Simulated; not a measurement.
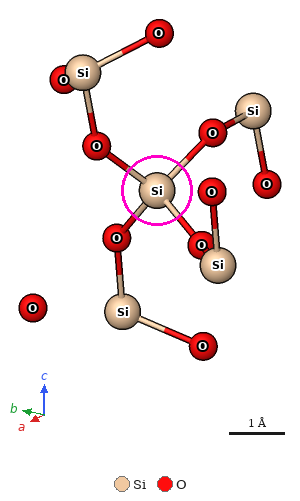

Perfect SiO$_{2}$. A ball-and-stick model of the atoms within 3.8 Å of one point, seen from a free direction.

Method: DFT, PBE, plane-wave PAW, default files, scalar-relativistic. (plane-wave cutoff 420 eV; k-point mesh 3 × 3 × 2; occupations fermi dirac; smearing width 0.01 eV; no spin polarisation) A uniform background neutralises the charged cell. The axes drawn are those of the host's conventional cell.

A silicon atom is replaced by indium at the ringed place, in charge state −1. The supercell has 54 sites, and the atoms are relaxed at the host's cell.

**Predict the relaxed surroundings of the defect.**

In the host the Si atom has 4 O at 1.61 Å; the In atom ends with 4 O at 1.99 to 2.01 Å. Of the host's atoms, an oxygen atom moves furthest from its site, by 0.53 Å. The In atom itself moves about 0.16 Å from where it was put, the exact value depending on how a shift of the host is counted. Relaxing the atoms from the host's sites lowers the energy by 13.56 eV.

The relaxed defect, seen from the same direction:

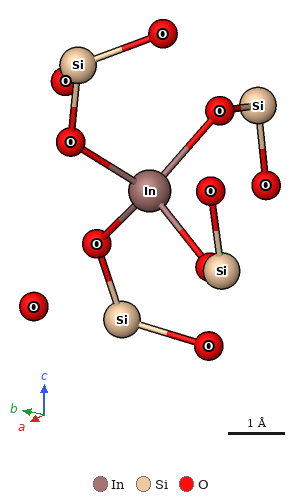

Limits of the set-up: the cell is charged, on a uniform background, and energies carry no finite-size correction.

Time and hardware: the run behind this (54 atoms in its input) needed 15 min (wall time) on one thread of Arm Neoverse V2, with a peak memory of 1.8 GiB. Launch command: `dft run input.yaml --threads 1 --pin off --max-ram 3072MiB --backend cpu --events-out ev --progress --plain --runs-dir out`. The machine was shared, so the time is rough. The program was a development build.
